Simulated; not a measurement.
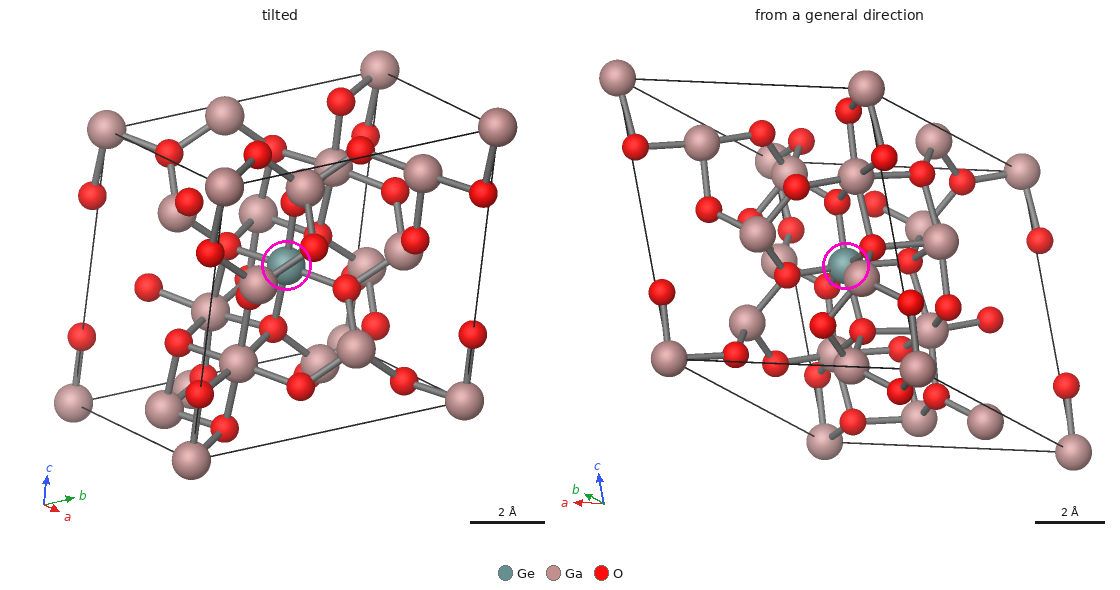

A ball-and-stick rendering, viewed slightly off an axis and from a general direction. One supercell is framed, with atoms on its boundary repeated. The host is Ga₂O₃, in a cell of 40 sites, and the cell carries a charge of +1. A ring marks the defect's site.

Identify the point defect.

Answer. Germanium on a gallium site (a substitutional impurity). It is bonded to six O in a distorted octahedral arrangement at about 1.9 to 2.0 Å.

The atoms were relaxed in the host's cell with DFT PBEsol, scalar-relativistic, plane waves, PAW.

A run of the PBEsol relaxation behind this (40 atoms in its input) took 40 s of wall time on 8 threads of Arm Neoverse V2, with a peak memory of 2 GiB. The machine was shared, so the time is rough. The program was a development build.
